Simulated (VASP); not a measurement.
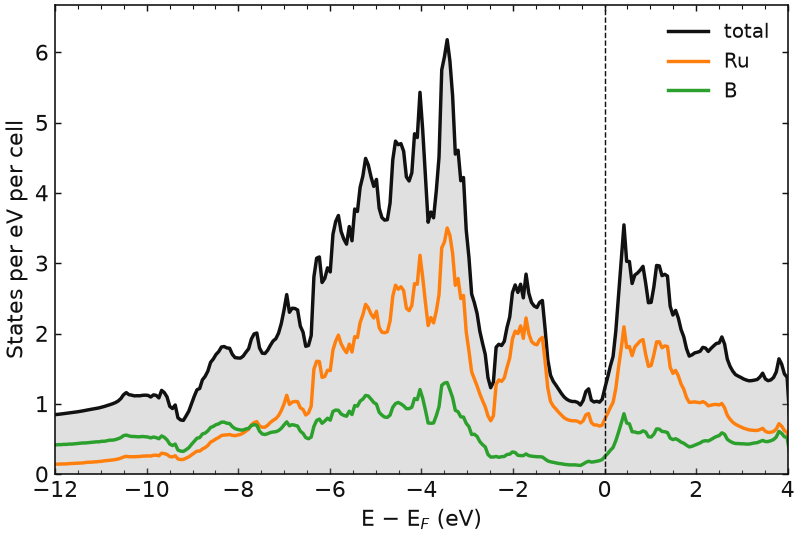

Density of states. Energies are counted from the Fermi level. The partial curves are projected inside the PAW spheres; the rest of the total lies in parts that aren't drawn and between the spheres.

System: RuB₂, space group Pmmn (No. 59), 6 atoms in the cell; a = 2.85 Å, b = 4.62 Å, c = 4.02 Å, α = 90.00°, β = 90.00°, γ = 90.00°.

Method: PBEsol, VASP PAW PBE potentials, release 64 (B, Ru_pv), no spin polarisation, no spin-orbit coupling, 12×8×10 k mesh in the self-consistent step, 520 eV cutoff, Gaussian smearing of 0.1 eV (VASP 6.6.1).

Metal or insulator, and how many states lie at the Fermi level?

Answer. It is a metal. The density of states is about 1.2 per eV and cell at the Fermi level (mean within 0.1 eV) and changes fast nearby: within 0.3 eV it runs from 1 to 2.5 per eV and cell.

What carries the states at the Fermi level?

Answer. By projected weight, the states within 0.3 eV of the Fermi level are Ru (76 %) and B (24 %).

The density of states was taken on a 18×12×15 mesh with the tetrahedron method. The PAW data sets were made with another functional. The cell was derived from a database entry in an earlier step, so it needn't be the measured one.

Run time: the VASP run behind this (6 atoms in its input) took 4 min of wall time on 4 MPI ranks of Intel Xeon Platinum 8259CL (Skylake/Cascade Lake). Launch command: `mpirun -np 4 vasp_std > vasp.out`. The host was shared with other jobs.
